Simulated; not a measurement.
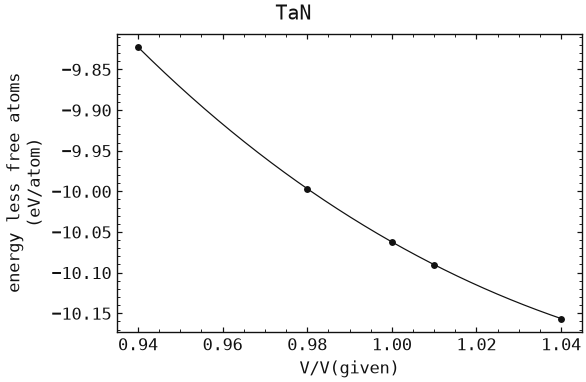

The picture above shows the energy less free atoms against V/V(given) for TaN, space group P6_3/mmc (No. 194).

The given structure:
```
CELL_PARAMETERS angstrom
3.04800 0.00000 0.00000
-1.52400 2.63965 0.00000
0.00000 0.00000 4.91800
ATOMIC_POSITIONS crystal
Ta 0.00000 0.00000 0.00000
Ta 0.00000 0.00000 0.50000
N 0.33333 0.66667 0.25000
N 0.66667 0.33333 0.75000
```

How it was computed, with an electronic-structure code: periodic Kohn-Sham DFT of a crystal at fixed atoms, scaled to the stated factor times the given cell; pressure positive in compression, energy less spherical unpolarised free atoms. Level: PBEsol.

- method: all-electron LAPW
- relativity: scalar
- k mesh: 11×11×6
- occupations: Fermi–Dirac
- smearing width: 0.01 eV
- basis error target: 1 (meV/atom)
- nucleus: Gaussian

V(given) is 9.89 Å³/atom.

From this curve and the settings, what does the calculation give for the pressure at the same points?

The pressure falls from 83.4 GPa at V/V(given) 0.94 to 29.2 GPa at 1.04.

| V/V(given) | pressure (GPa) |
| --- | --- |
| 0.94 | 83.4 |
| 0.98 | 58.5 |
| 1.00 | 47.8 |
| 1.01 | 42.8 |
| 1.04 | 29.2 |

Caveats: no spin-orbit coupling on heavy atoms; the volumes run don't bracket the minimum of the energy, so any equilibrium value is extrapolated; shape and atomic fractions are frozen while scaling, which makes layered, chain and framework solids too stiff.

Cost: 5 timed runs behind this (inputs of 4 atoms) needed 36 to 50 s of wall time each (median 39 s), on one thread of Intel Xeon 6975P-C (Granite Rapids). Launch command: `dft run input.yaml --threads 1 --pin off --max-ram 4096MiB --backend cpu --events-out ev --progress --plain --runs-dir out`. The hosts were shared, so the times are rough. The program was a development build.
